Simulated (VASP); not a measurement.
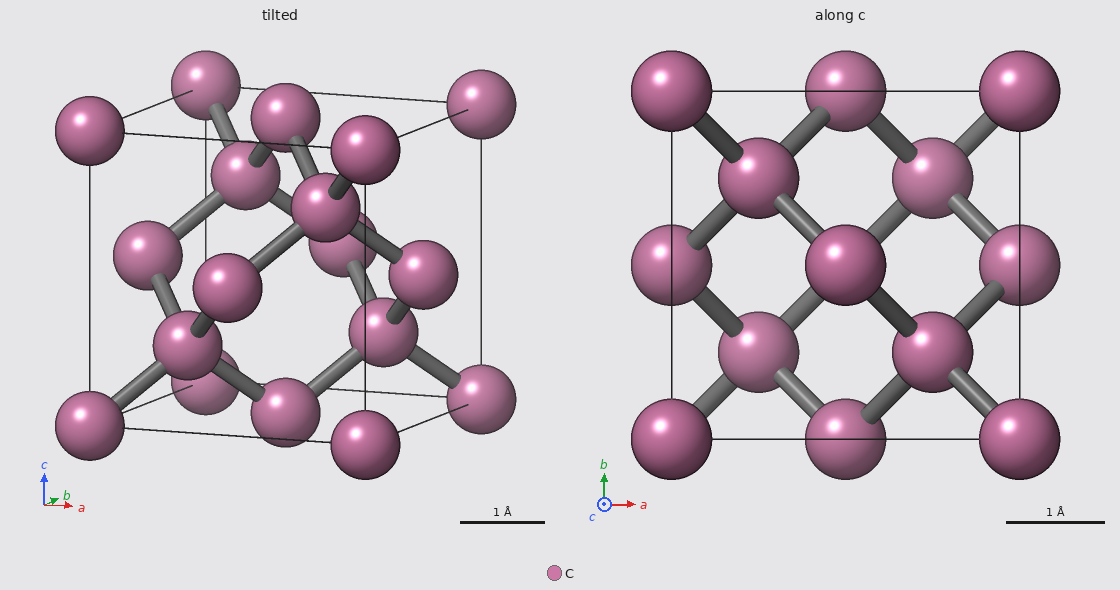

C, diamond, space group Fd-3m (No. 227), a = 3.567 Å, b = 3.567 Å, c = 3.567 Å, α = 90.00°, β = 90.00°, γ = 90.00°. View slightly off an axis and along the c axis, drawn as a ball-and-stick model. The lines enclose the conventional unit cell; boundary atoms appear with their images. This one geometry was run with four functionals. The cell is a measured structure from the Crystallography Open Database. This isn't the form of C at room conditions, which is graphite.

Alike in all runs: VASP 6.6.1; cutoff 520 eV; k mesh 11 × 11 × 11 on the run's cell of 2 atoms; occupations fermi-dirac, width 0.02 eV; no spin polarisation; no spin-orbit coupling. LDA runs use LDA potentials, the others PBE ones.

```tsv
level	pressure (GPa)	gap (eV)
r2SCAN	-1.3	4.32
PBEsol	-3.8	4.00
LDA	?	?
PBE	2.5	4.13
```

Q: Fill in the row of LDA.

A: Pressure -11.6 GPa; gap 4.10 eV. That is the lowest pressure of all.

Q: Order the levels by the equilibrium volume that these pressures point to, smallest first.

A: LDA (-11.6 GPa), PBEsol (-3.8 GPa), r2SCAN (-1.3 GPa), PBE (2.5 GPa). A higher pressure at one volume points to a larger equilibrium volume, as long as the bulk moduli are alike; rows a few tenths of a GPa apart can't be told apart.

Gaps are the least found on the k-mesh, which misses some points of high symmetry; where the band edges lie there, the true gap is smaller, at times by an eV.

Caveat: rows whose functional differs from that of their potentials carry a shift in pressure and volume, which can reorder them; semilocal functionals give gaps below the measured ones.

Wall time of the runs with 2 atoms in the input: LDA single point, 1.3 s; PBEsol single point, 1.5 s; PBE single point, 1.6 s; r2SCAN single point, 6.5 s. They ran on 4 MPI ranks of Intel Xeon Platinum 8375C (Ice Lake). Launch command: `mpirun -np 4 vasp_std > vasp.out`. Each time covers all that its run computed. The hosts were shared with other jobs, which can slow a run.
